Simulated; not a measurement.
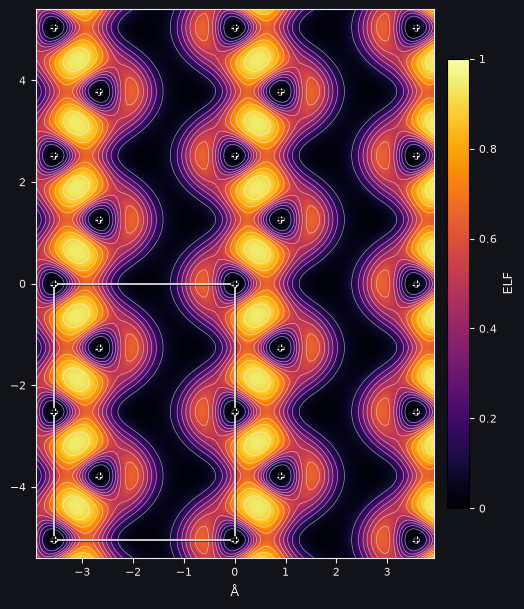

The electron localisation function on a plane through atoms (crosses mark nuclei in the plane).

All numbers below come from an electronic-structure code, Kohn-Sham DFT of a periodic cell, PBE, built-in PAW.

Candidates:
A. C, a = 3.57 Å, b = 3.57 Å, c = 3.57 Å, α = 90.00°, β = 90.00°, γ = 90.00°. Space group Fd-3m.
B. SiC, a = 4.36 Å, b = 4.36 Å, c = 4.36 Å, α = 90.00°, β = 90.00°, γ = 90.00°. Space group F-43m; computed pressure about 3 GPa in this cell.
C. Si, a = 5.44 Å, b = 5.44 Å, c = 5.44 Å, α = 90.00°, β = 90.00°, γ = 90.00°. Space group Fd-3m; a cell that goes back to a database of computed crystals (as listed there, or changed since), not necessarily the ambient phase.

Which candidate gave the map?

Candidate A: C on the (101) plane of the conventional cell, which holds C. C–C (1.54 Å): the ELF peaks at about 0.95 between the atoms; a shared electron pair.

Timing: 3 timed runs behind this (PBE single point; inputs of 2 atoms) took 0.81 to 1.2 s of wall time each, on 2 threads of Intel Xeon at 2.7 GHz. The hosts were shared, and the program was a development build.
